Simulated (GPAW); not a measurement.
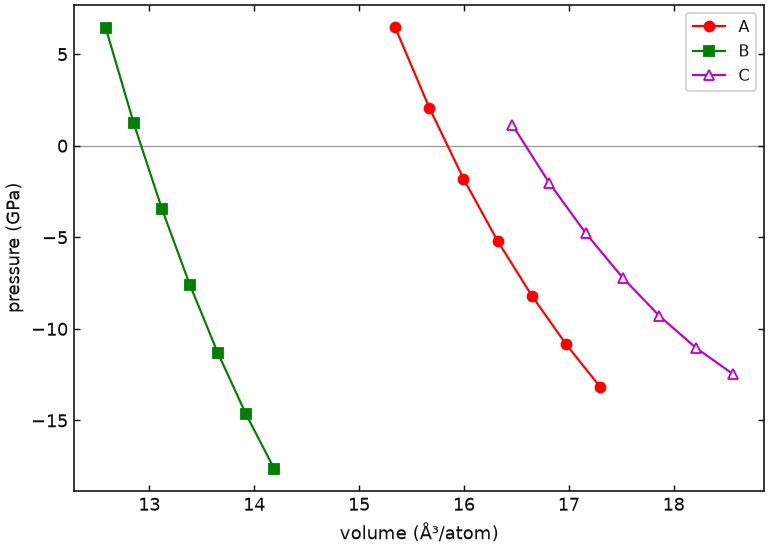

The plot gives the computed pressure against volume, with one curve for each compound, for AlRu, InPd and InRh (all in space group Pm-3m (No. 221)). The labels are replaced by letters.

How it was computed, with GPAW 26.7.0: PAW DFT in plane waves, on a grid or in atomic orbitals, no spin polarisation; energies at scaled volumes of the given cell, shape and fractions fixed, counted from the fit's minimum, third-order Birch-Murnaghan fit. Level: LDA.

- occupations: Fermi–Dirac
- smearing width: 0.05 eV
- potentials: GPAW PAW data sets (gpaw data 1.2.1)
- wave cutoff: 600 eV

Q: Which letter stands for which compound?

A: A: InRh; B: AlRu; C: InPd.

Run times: 3 timed runs behind this (LDA equation of state; inputs of 2 atoms) needed 76 to 98 s of wall time each, on one thread of Arm Neoverse V2. The hosts were shared, so the times are rough.
